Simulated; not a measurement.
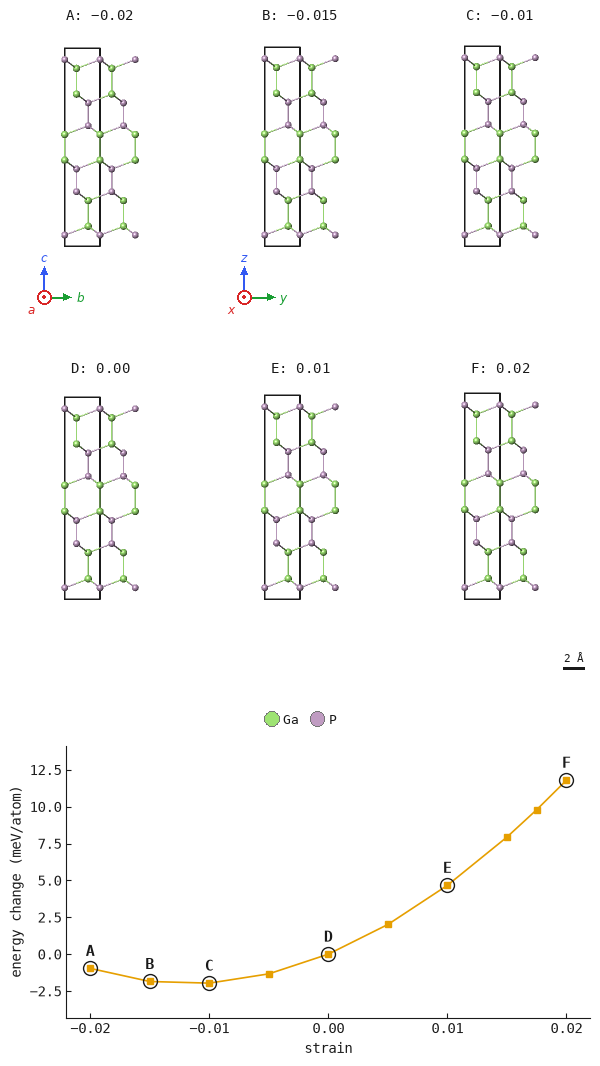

Energy scan for solid GaP (R-3m), in which the cell is strained along z alone, with the atoms kept at their fractional coordinates. x, y and z are the Cartesian axes of the input. The lettered frames are marked on the plot. A ball-and-stick model of the conventional cell (3 times the calculation's cell), repeated 2 × 2 × 1 with one cell outlined, seen along the a axis. Lengths and directions refer to the drawn axes.

Computed with an electronic-structure code, DFT PBEsol, scalar-relativistic, plane waves, PAW. Set-up: plane-wave cutoff 420 eV; k-point mesh 12 × 12 × 12; occupations cold; smearing width 0.1 eV; no spin polarisation. Energies (free energies at the smearing named) are counted from the cell as listed in its source, which wasn't relaxed.

Describe the profile.

Of the computed points the lowest is at the strain −0.01, −2.0 meV/atom. The unrelaxed reference is under a pressure of −2.8 GPa, which tilts the curve. The distortion keeps the space group R-3m. At the strain −0.02 the cell of the drawing goes c 19.292 → 18.907 Å.

The computed points:

| strain | energy change (meV/atom) |
| --- | --- |
| −0.0200 | −1.0 |
| −0.0150 | −1.9 |
| −0.0100 | −2.0 |
| −0.0050 | −1.3 |
| 0.0000 | 0.0 |
| 0.0050 | 2.0 |
| 0.0100 | 4.7 |
| 0.0150 | 7.9 |
| 0.0175 | 9.8 |
| 0.0200 | 11.8 |

Cost: 10 of the runs behind this (PBEsol single point; inputs of 4 atoms) needed 35 to 36 s of wall time each (median 35 s), on one thread of Arm Neoverse N1. Launch command: `dft run input.yaml --threads 1 --pin off --max-ram 2560MiB --backend cpu --events-out ev --progress --plain --runs-dir out`. The hosts were shared, and the program was a development build.
